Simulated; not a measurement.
Ga₂O₃: band-structure calculation

System: Ga₂O₃ (R-3c, 10 atoms in the cell).
Method: DFT, PBE, plane waves, PAW, no spin polarisation.

The structure derives from an entry of the Crystallography Open Database. The geometry comes from this level: r2SCAN.

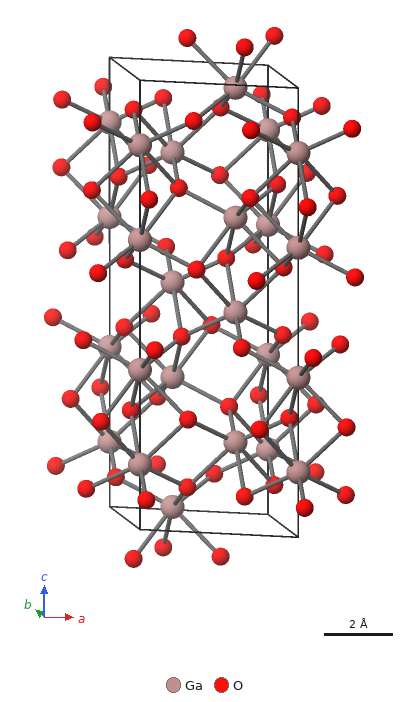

Figure 1. The structure as given in the input (ball-and-stick view of the cell 3 times as large as that of the calculation, set on its symmetry axes, seen slightly off an axis; bonded neighbours outside the cell are drawn too).

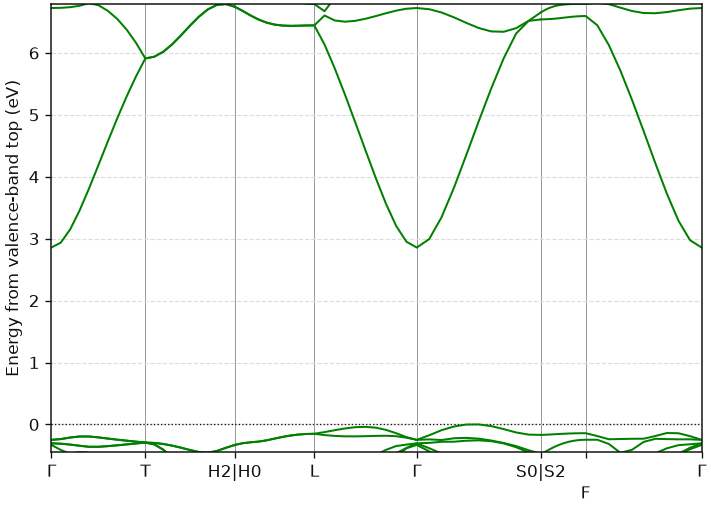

Figure 2. Band structure along Γ–T–H2|H0–L–Γ–S0|S2–F–Γ, with energies from the valence-band top. There is a gap of 2.86 eV on this path, indirect, from between Γ and S0 to Γ.

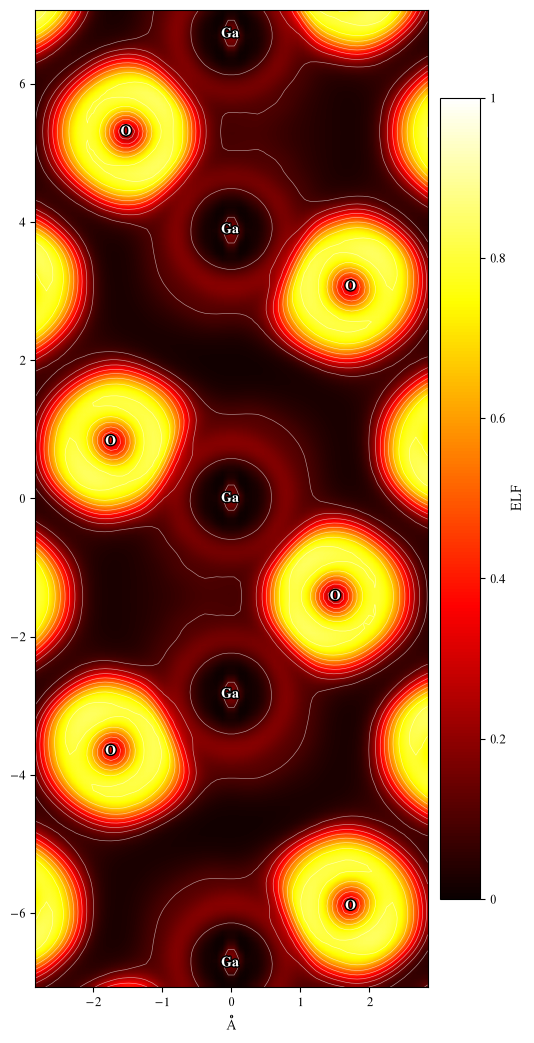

Figure 3. Electron localisation function on the (100) plane of the conventional cell. The plane passes through Ga and O nuclei. Ga–O (1.93 Å): the ELF is about 0.35 at the midpoint. Ga–O (2.07 Å): the ELF is about 0.25 at the midpoint. The fields are those of the smooth PAW valence density.

The input that produced these results follows, with the program's output.

The input:
```yaml
crystal:
  lattice:
    - [2.4922618274, 1.4389080369, 4.4806422531]
    - [-2.4922618274, 1.4389080369, 4.4806422531]
    - [0.0, -2.8778160739, 4.4806422531]
  atoms:
    - { symbol: Ga, position: [0.3554069775, 0.3554069775, 0.3554069775] }
    - { symbol: Ga, position: [0.1445930225, 0.1445930225, 0.1445930225] }
    - { symbol: Ga, position: [0.6445930225, 0.6445930225, 0.6445930225] }
    - { symbol: Ga, position: [0.8554069775, 0.8554069775, 0.8554069775] }
    - { symbol: O, position: [0.5536227358, 0.9463772642, 0.25] }
    - { symbol: O, position: [0.25, 0.5536227358, 0.9463772642] }
    - { symbol: O, position: [0.9463772642, 0.25, 0.5536227358] }
    - { symbol: O, position: [0.4463772642, 0.0536227358, 0.75] }
    - { symbol: O, position: [0.75, 0.4463772642, 0.0536227358] }
    - { symbol: O, position: [0.0536227358, 0.75, 0.4463772642] }
kpoints:
  mp_grid: { grid: [6, 6, 6] }
  band_path:
    path:
      - [[0.0, 0.0, 0.0], [0.5, 0.5, 0.5], [0.7645799178587, 0.2354200821413, 0.5]]
      - [[0.5, -0.2354200821413, 0.2354200821413], [0.5, -5.871280594469e-17, 4.376072030747e-17], [0.0, 0.0, 0.0], [0.3677100410707, -0.3677100410707, 5.230065045501e-19]]
      - [[0.6322899589293, 1.959626054777e-17, 0.3677100410707], [0.5, 6.95621966535e-17, 0.5], [0.0, 0.0, 0.0]]
    npoints: 10
hamiltonian:
  xc: pbe
scf:
  occupations: { method: fermi_dirac, width: 0.02 }
  n_extra_bands: 6
output:
  forces: true
  stress: true
  eigenvalues: true
  write_density: true
  write_potential: true
  elf: true
  volumetric_format: npy
```

Run as:
```bash
dft run input.yaml --threads 4 --pin off --max-ram 9216MiB --backend cpu --events-out ev --progress --plain --runs-dir out
```

What the program printed:
```
scf.n_extra_bands = 6 over 44 filled bands (N_el = 88.0): the run solves 50 bands
Engine: dft, aarch64-unknown-linux-gnu
Pseudopotentials: kind: paw
Pseudopotential: Ga, paw, valence charge 13, recommended cutoff 420 eV (normal), Ga.paw
Pseudopotential: O, paw, valence charge 6, recommended cutoff 420 eV (normal), O.paw
Functional definition: PBE
  parameter kappa = 0.804
  parameter beta = 0.06672455060314922
  exchange = pbe_x(kappa = kappa, mu = beta*pi^2/3)
  correlation = pbe_c(beta = beta)
Crystal: 10 atoms, lattice volume = 96.409 Å³
Basis set: ecut = 420 eV, 1887 PW (Γ), exchange–correlation on 72×72×72 points (8 copies of the dense FFT grid, shifted against one another)
Bands: 50, of which v1, the nominal top of the filled ones, is band 44 counted from 1 (43 counted from 0)
Symmetry: 12 space group operations
Space group: R-3c (ITA 167), of the structure as read, at distance tolerance 4.6e-5 Å
k-points: 32 of 216
Non-local potential: Ga, projectors of the file, l = 0: 2, l = 1: 2, l = 2: 3, l = 3: 1
Non-local potential: O, projectors of the file, l = 0: 2, l = 1: 2, l = 2: 1
PAW form: soft (Blöchl's): semilocal exchange-correlation on the pseudo side does not see the compensation charge
PAW one-centre angular grid: Ga, 590 points (default); XC on 64 Gauss nodes
PAW one-centre angular grid: O, 110 points (default); XC on 64 Gauss nodes
Initial density: superposition of atomic densities (neutral atoms: chi_scale 0, normalization atom), corrected by the library's trained network
Initial wavefunctions: pseudopotential atomic-orbital guess
Functional: x = pbe(κ = 0.804, μ = 0.2195149727645171), c = pbe(β = 0.06672455060314922)
SCF iter   1: F=—  HF=-18539.693920 eV  |F-HF|=—  |Δ(HF+E_count)|=         —  Δρ=1.03e-3  dr2=2.27e-4  ethr=1.77e-3  ⟨swp⟩=6.9  Hψ=5884  notcnv=0
preconditioner: auto → Resta (q_TF=auto, 2.687 Å⁻¹)  ε∞=5.5  [insulator: Δε(μ)=2.849 eV  Ē_g=16.759 eV  σ=0.020 eV  W_gap=1.00  n_scr=26 (ndim 8)  ℏωp=35.5 eV  f_vac=0.015  D(μ)=0.00/eV (n_scr^D=0)  ε∞_Penn≈5.5]
SCF iter   2: F=—  HF=-18539.694289 eV  |F-HF|=—  |Δ(HF+E_count)|=   3.69e-4  Δρ=5.72e-4  dr2=6.96e-5  ethr=2.57e-7  ⟨swp⟩=2.9  Hψ=3619  notcnv=0  defer=24
SCF iter   3: F=—  HF=-18539.694657 eV  |F-HF|=—  |Δ(HF+E_count)|=   3.68e-4  Δρ=2.73e-4  dr2=2.09e-5  ethr=7.91e-8  ⟨swp⟩=2.0  Hψ=2618  notcnv=0  defer=24
SCF iter   4: F=—  HF=-18539.694749 eV  |F-HF|=—  |Δ(HF+E_count)|=   9.18e-5  Δρ=3.96e-5  dr2=1.35e-6  ethr=2.37e-8  ⟨swp⟩=2.0  Hψ=2953  notcnv=0  defer=24
SCF iter   5: F=—  HF=-18539.694751 eV  |F-HF|=—  |Δ(HF+E_count)|=   1.89e-6  Δρ=1.19e-5  dr2=1.53e-7  ethr=1.54e-9  ⟨swp⟩=2.0  Hψ=2928  notcnv=0  defer=24
SCF iter   6: F=-18539.694751 eV  HF=-18539.694751 eV  |F-HF|=1.67e-10  |Δ(HF+E_count)|=   2.00e-7  Δρ=3.26e-6  dr2=7.99e-9  ethr=1.14e-10  ⟨swp⟩=13.3  Hψ=11166  notcnv=0
SCF 1 converged in 6 iterations: F = -18539.694751 eV  dr2 = 7.99e-9
  greatest PAW one-centre occupation: 0.998 electrons in one spin orbital (limit 2), on the Ga atom at site 2 (counted from 0), in its partial waves of l = 2
NSCF: frozen V_eff on 73 k-points
SCF converged after 6 iterations
Free energy (F): -18539.694751 eV
Harris-Foulkes:  -18539.694751 eV  (|F-HF|=1.67e-10)
Internal energy: -18539.694751 eV  (E = F + TS)
E sigma→0 (E₀):  -18539.694751 eV
Fermi energy:    10.681813 eV
--- Per-component energies (eV) ---
  E_band       = 14.708523
  E_kinetic    = 1525.428012
  E_local      = -8510.769143  (includes V_loc(G=0)·N_el)
  E_nonlocal   = 2024.380938
  E_hartree    = 3849.767150
  E_xc         = -713.801555
  E_vxc        = -792.413191  (∫ρ·V_xc dr)
  E_paw        = -8947.029508  (= ΣΔE_a)
  E_vpaw       = -1931.469265  (= ΣTr[D̂ρ^β])
  E_aug_tail   = 0.014666  (compensation charges beyond the density's cutoff)
  E_ewald      = -7767.685312
  E_smearing   = -0.000000  (= −TS)
  E_closure    = -0.000000  (closes the sum)
  Σ components = -18539.694751   (vs F -18539.694751, Δ=0.00e0)
--- Forces (eV/Å), atoms counted from 1 ---
  atom   1  Ga     0.00000000    -0.00000000     0.05354498
  atom   2  Ga     0.00000000     0.00000000    -0.05354498
  atom   3  Ga    -0.00000000     0.00000000    -0.05354498
  atom   4  Ga    -0.00000000    -0.00000000     0.05354498
  atom   5  O     -0.02308291     0.00000000    -0.00000000
  atom   6  O      0.01154146    -0.01999039    -0.00000000
  atom   7  O      0.01154146     0.01999039     0.00000000
  atom   8  O      0.02308291    -0.00000000     0.00000000
  atom   9  O     -0.01154146     0.01999039     0.00000000
  atom  10  O     -0.01154146    -0.01999039    -0.00000000
  max |Σ_I F_I| component: 5.20e-18 eV/Å
--- Stress (GPa, compression-positive) ---
        9.799968       0.000000      -0.000000
        0.000000       9.799968       0.000000
       -0.000000       0.000000       8.650253
  P = ⅓ Tr σ = 9.4167 GPa (94.167 kbar)
--- Band table (eV; the first three rows and the last of 32) ---
  k-point 0: bands = ["-9.7663", "-7.7725", "-7.7725", "-7.7365", "-7.7133", "-7.7133", "-3.4692", "-3.4692", "-3.3798", "-3.3798", "-3.3015", "-3.2734", "-3.2259", "-3.2259", "-3.1883", "-3.1883", "-3.1335", "-3.1335", "-3.0667", "-3.0569", "-3.0569", "-3.0512", "-2.8153", "-2.8153", "-2.2016", "-2.2016", "2.0146", "2.7081", "3.9638", "3.9638", "4.9791", "5.2793", "5.6459", "5.6459", "5.9352", "8.2200", "8.2200", "8.6960", "8.6960", "8.9017", "8.9280", "8.9280", "8.9836", "8.9836", "12.0899", "15.9584", "16.1247", "18.2091", "19.4228", "19.4228"]
  k-point 1: bands = ["-9.6404", "-7.8947", "-7.7835", "-7.7775", "-7.7266", "-7.7050", "-3.4534", "-3.4519", "-3.3753", "-3.3700", "-3.3021", "-3.2748", "-3.2197", "-3.2176", "-3.2006", "-3.1948", "-3.1453", "-3.1380", "-3.0716", "-3.0573", "-3.0547", "-3.0050", "-2.8496", "-2.8122", "-2.3189", "-2.2404", "2.1784", "2.6672", "3.5796", "4.4739", "4.6498", "5.4573", "5.8865", "6.2699", "6.5396", "7.4687", "8.1063", "8.2194", "8.4728", "8.6751", "8.7075", "8.7945", "9.0500", "9.1594", "12.9311", "15.8587", "16.4785", "17.8440", "18.5339", "19.1994"]
  k-point 2: bands = ["-9.2878", "-8.2723", "-7.8158", "-7.8016", "-7.7401", "-7.7212", "-3.4256", "-3.4050", "-3.3564", "-3.3492", "-3.3017", "-3.2829", "-3.2369", "-3.2334", "-3.1986", "-3.1962", "-3.1554", "-3.1406", "-3.0969", "-3.0604", "-3.0516", "-2.9509", "-2.8412", "-2.7881", "-2.5323", "-2.3749", "2.4921", "2.9897", "3.0609", "4.5431", "5.2332", "5.9309", "6.0100", "6.6957", "7.0808", "7.2386", "7.5515", "7.6015", "8.2473", "8.2733", "8.5116", "8.5867", "9.0400", "9.1762", "14.4102", "15.7392", "16.4108", "17.0438", "18.5145", "18.8334"]
  k-point 31: bands = ["-8.8799", "-8.8799", "-7.7457", "-7.7457", "-7.7457", "-7.7457", "-3.3834", "-3.3834", "-3.3834", "-3.3834", "-3.3643", "-3.3643", "-3.2387", "-3.2387", "-3.2387", "-3.2387", "-3.0707", "-3.0707", "-3.0707", "-3.0707", "-2.9940", "-2.9940", "-2.6028", "-2.6028", "-2.6028", "-2.6028", "3.0152", "3.0152", "4.8304", "4.8304", "5.3203", "5.3203", "5.3203", "5.3203", "6.7383", "6.7383", "7.7535", "7.7535", "7.7535", "7.7535", "8.9400", "8.9400", "8.9400", "8.9400", "15.1439", "15.1439", "17.1412", "17.1412", "18.7783", "18.7783"]
```

File rho_z.tsv:
```
# z_ang	rho[e/angstrom^3]
# format = dft-planar-average/11
# lattice	2.492261827	1.438908037	4.480642253
# lattice	-2.492261827	1.438908037	4.480642253
# lattice	0.000000000	-2.877816074	4.480642253
# sites	10
# site	31	0.000000000	-0.000000000	4.777354561
# site	31	0.000000000	-0.000000000	1.943608818
# site	31	0.000000000	-0.000000000	8.664572198
# site	31	0.000000000	-0.000000000	11.498317941
# site	8	-0.978847119	1.438908037	7.841123943
# site	8	-0.756707354	-1.567160490	7.841123943
# site	8	1.735554473	0.128252453	7.841123943
# site	8	0.978847119	-1.438908037	5.600802816
# site	8	0.756707354	1.567160490	5.600802816
# site	8	-1.735554473	-0.128252453	5.600802816
0.000000	7.078555e-1
0.147923	7.222111e-1
0.295846	7.817092e-1
0.443768	9.087924e-1
0.591691	1.070106e0
0.739614	1.162377e0
0.887537	1.107434e0
1.035460	9.461125e-1
1.183382	7.943174e-1
1.331305	7.360031e-1
1.479228	7.943174e-1
1.627151	9.461125e-1
1.775074	1.107434e0
1.922997	1.162377e0
2.070919	1.070106e0
2.218842	9.087924e-1
2.366765	7.817092e-1
2.514688	7.222111e-1
2.662611	7.078555e-1
2.810533	7.222111e-1
2.958456	7.817092e-1
3.106379	9.087924e-1
3.254302	1.070106e0
3.402225	1.162377e0
3.550147	1.107434e0
3.698070	9.461125e-1
3.845993	7.943174e-1
3.993916	7.360031e-1
4.141839	7.943174e-1
4.289761	9.461125e-1
4.437684	1.107434e0
4.585607	1.162377e0
4.733530	1.070106e0
4.881453	9.087924e-1
5.029376	7.817092e-1
5.177298	7.222111e-1
```

File v_z.tsv:
```
# z_ang	v_es[eV]	v_tot[eV]
# format = dft-planar-average/11
# xc	pbe
# density_cutoff_ev	1680
# datasets	Ga=:simpson_from_first_knot:soft	O=:simpson_from_first_knot:soft
# lattice	2.492261827	1.438908037	4.480642253
# lattice	-2.492261827	1.438908037	4.480642253
# lattice	0.000000000	-2.877816074	4.480642253
# sites	10
# site	31	0.000000000	-0.000000000	4.777354561
# site	31	0.000000000	-0.000000000	1.943608818
# site	31	0.000000000	-0.000000000	8.664572198
# site	31	0.000000000	-0.000000000	11.498317941
# site	8	-0.978847119	1.438908037	7.841123943
# site	8	-0.756707354	-1.567160490	7.841123943
# site	8	1.735554473	0.128252453	7.841123943
# site	8	0.978847119	-1.438908037	5.600802816
# site	8	0.756707354	1.567160490	5.600802816
# site	8	-1.735554473	-0.128252453	5.600802816
0.000000	4.753306e0	-6.764531e0
0.147923	4.924957e0	-6.599265e0
0.295846	5.415807e0	-6.114747e0
0.443768	5.999201e0	-5.514659e0
0.591691	6.285574e0	-5.196361e0
0.739614	6.168631e0	-5.290060e0
0.887537	5.910974e0	-5.519682e0
1.035460	5.732816e0	-5.661538e0
1.183382	5.611293e0	-5.772598e0
1.331305	5.540818e0	-5.848840e0
1.479228	5.611293e0	-5.772598e0
1.627151	5.732816e0	-5.661538e0
1.775074	5.910974e0	-5.519682e0
1.922997	6.168631e0	-5.290060e0
2.070919	6.285574e0	-5.196361e0
2.218842	5.999201e0	-5.514659e0
2.366765	5.415807e0	-6.114747e0
2.514688	4.924957e0	-6.599265e0
2.662611	4.753306e0	-6.764531e0
2.810533	4.924957e0	-6.599265e0
2.958456	5.415807e0	-6.114747e0
3.106379	5.999201e0	-5.514659e0
3.254302	6.285574e0	-5.196361e0
3.402225	6.168631e0	-5.290060e0
3.550147	5.910974e0	-5.519682e0
3.698070	5.732816e0	-5.661538e0
3.845993	5.611293e0	-5.772598e0
3.993916	5.540818e0	-5.848840e0
4.141839	5.611293e0	-5.772598e0
4.289761	5.732816e0	-5.661538e0
4.437684	5.910974e0	-5.519682e0
4.585607	6.168631e0	-5.290060e0
4.733530	6.285574e0	-5.196361e0
4.881453	5.999201e0	-5.514659e0
5.029376	5.415807e0	-6.114747e0
5.177298	4.924957e0	-6.599265e0
```

Results in brief:

| quantity | value |
| --- | --- |
| outcome | converged |
| space group (tolerance 0.01 Å) | R-3c (167) |
| electrons treated | 88 |
| free energy | −18539.6948 eV |
| Fermi energy | 10.682 eV |
| gap on the k-point mesh | 2.85 eV |
| pressure | 9.42 GPa |
| largest force (length of the vector) | 0.054 eV/Å |
| hardware | 4 threads of Arm Neoverse V1, 24 GiB of memory available, shared host |
| wall time | 5.5 s (CPU time 21 s) |
| peak memory | 0.54 GiB |

Remarks:

The cell is under a pressure of 9.4 GPa at this level, so it is not at its volume of zero pressure.
